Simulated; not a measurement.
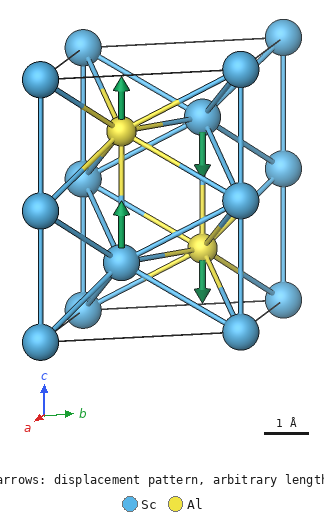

The lowest optical mode of crystalline Sc₂Al, space group P6₃/mmc (No. 194), at the zone centre. The green arrows give the relative displacements of the atoms. Style: ball-and-stick. Shown: the cell of the calculation, slightly off an axis.

These are results of an electronic-structure code, DFT PBE, scalar-relativistic, plane waves, PAW, not measurements. (plane-wave cutoff 420 eV; k-point mesh 12 × 12 × 6; occupations fermi dirac; smearing width 0.15 eV; no spin polarisation)

The frequencies depend somewhat on the k-mesh and the smearing.

Q: Is the structure stable against all modes at this point?

A: Yes: this softest mode has a real frequency, and so have all others here. That speaks for this wave vector alone: the rest of the zone isn't judged here. This is the B₁g mode at 93 cm⁻¹, the lowest optical level, silent by symmetry (neither infrared- nor Raman-active). The Sc (2a) atoms stay at rest; all motion is along c; atoms of one kind move against one another, with no net shift of any sublattice; the kinetic energy is shared as Sc 67 %, Al 33 %.

Run time: the PBE phonon run behind this needed 37 min of wall time on one thread of Intel Xeon Platinum 8488C (Sapphire Rapids), with a peak memory of 2.1 GiB. The host was shared, so the time is rough. The program was a development build.
